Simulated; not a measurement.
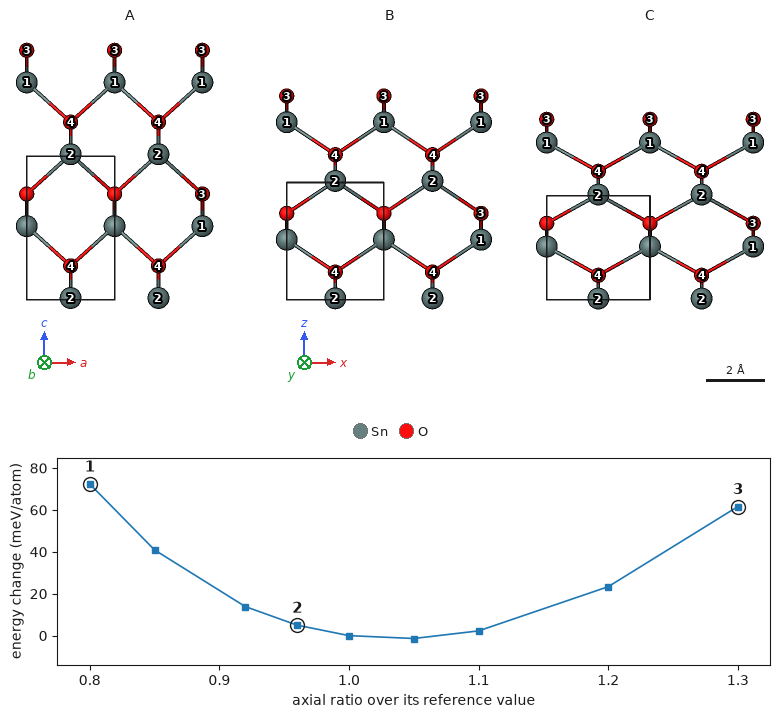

Energy scan for crystalline SnO (Pmn2_1), in which the ratio of the cell's length along z to its lengths across, counted as 1 for the reference, is changed at fixed volume (a c/a path), with the atoms kept at their fractional coordinates. x, y and z are the Cartesian axes of the input. The frames are shuffled; the numbered points of the plot belong to them. The picture is a ball-and-stick view of the cell of the calculation, repeated 2 × 2 × 2 with one cell outlined, seen along the b axis.

The calculation used DFT LDA, scalar-relativistic, plane waves, PAW. Settings: plane-wave cutoff 420 eV; k-point mesh 10 × 6 × 8; occupations gaussian; smearing width 0.05 eV; no spin polarisation. Energies (free energies at the smearing named) are counted from the cell as listed in its source, which wasn't relaxed.

### Match the frames to the points.

Point 1 is frame C (the relative ratio 0.80, 72.4 meV/atom); 2 is frame B (the relative ratio 0.96, 5.0 meV/atom); 3 is frame A (the relative ratio 1.30, 61.6 meV/atom). Of the computed points the lowest is at the relative ratio 1.05, −1.4 meV/atom. The end points stand at 72.4 meV/atom (0.80) and 61.6 meV/atom (1.30). The unrelaxed reference is under a pressure of −5.5 GPa. The distortion keeps the space group Pmn2_1. At the relative ratio 1.30 the cell of the drawing goes a 3.355 → 3.074 Å, b 5.674 → 5.199 Å, c 4.222 → 5.029 Å.

Time and hardware: 9 of the runs behind this (LDA single point; inputs of 4 atoms) took 17 to 36 s of wall time each (median 19 s), on one thread of Arm Neoverse V1. Launch command: `dft run input.yaml --threads 1 --pin off --max-ram 2560MiB --backend cpu --events-out ev --progress --plain --runs-dir out`. The hosts were shared, and the program was a development build.
